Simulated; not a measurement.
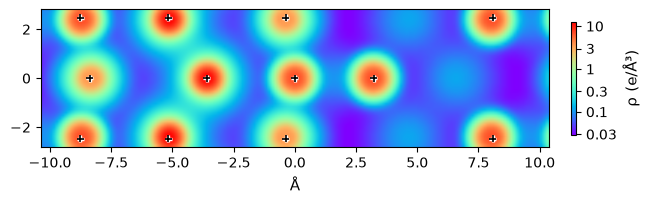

The valence pseudo-density on a plane through atoms (crosses mark nuclei in the plane).

All numbers below come from an electronic-structure code, DFT PBEsol, scalar-relativistic, plane waves, PAW.

Candidates:
A. Ca₂InN, a = 3.45 Å, b = 20.05 Å, c = 4.93 Å, α = 90.00°, β = 90.00°, γ = 90.00°. Space group Cmcm.
B. CrTe₂, a = 3.81 Å, b = 3.81 Å, c = 26.26 Å, α = 90.00°, β = 90.00°, γ = 120.00°. Space group P-3m1; spin-polarised.

Which system is this?

Answer. Candidate A: Ca₂InN on the (100) plane of the conventional cell, which holds Ca, In and N. In–In (2.92 Å): ρ is about 0.25 e/Å³ halfway. Ca–N (2.49 Å): ρ at the midpoint is about 0.24 e/Å³.

Cost: of two timed runs behind this, the shorter took 86 s of wall time and the longer 1.8 min, on 4 to 8 threads of Intel Xeon 6975P-C (Granite Rapids) or Intel Xeon Platinum 8488C (Sapphire Rapids). Shared hosts; development build.
